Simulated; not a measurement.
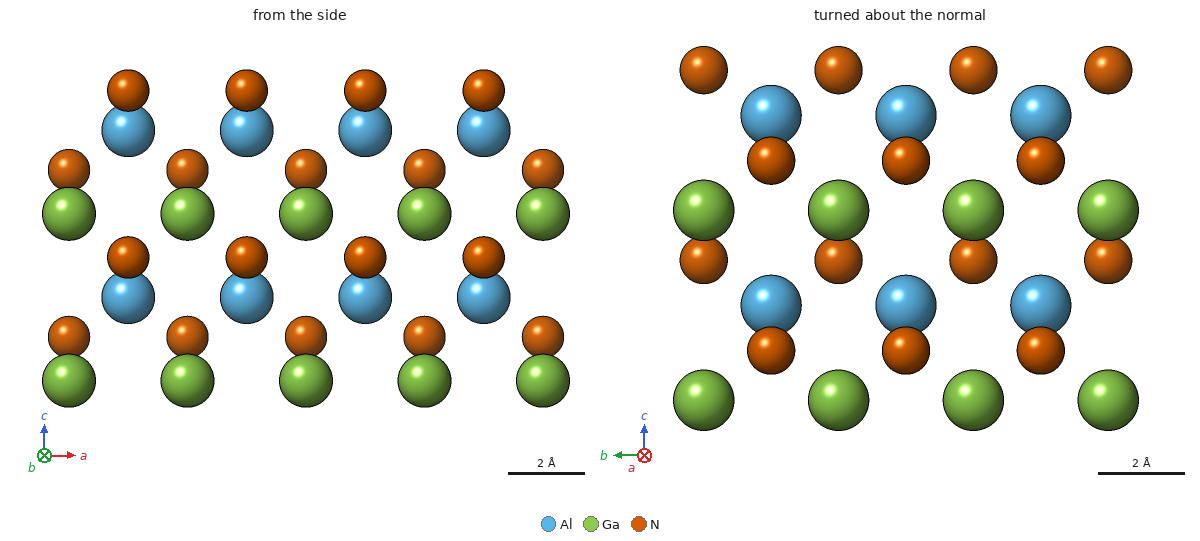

A spheres-only picture of a periodic slab, seen from the side and turned about the normal. The surface normal points up in side views; the vacuum is left out. 4×3 cells are drawn in the plane, with atoms at the edges repeated.

The cell holds 2 Al, 2 Ga, 4 N.

**With which atoms do the two faces end?**

The top face ends in N, the bottom face in Ga. The faces differ, so the slab can carry a dipole.

**What is its extent along the surface normal?**

About 8 Å from the lowest to the highest atom.

**Give the sequence of planes from the top.**

Eight planes: N / Al / N / Ga / N / Al / N / Ga.

Provenance: a structure listed in the Materials Project. The crystal was then opened or pressed together across a cut. A calculation with the program used it as input.

At this level of theory the run's own cell isn't at rest (forces up to 1.8 eV/Å), so its distances can differ from those at equilibrium, the more so the softer the solid.

Timing: the r2SCAN single point behind this (8 atoms in its input) needed 21 s on 2 threads of Arm Neoverse V2, with a peak memory of 0.67 GiB. The host was shared, so the time is rough. The program was a development build.
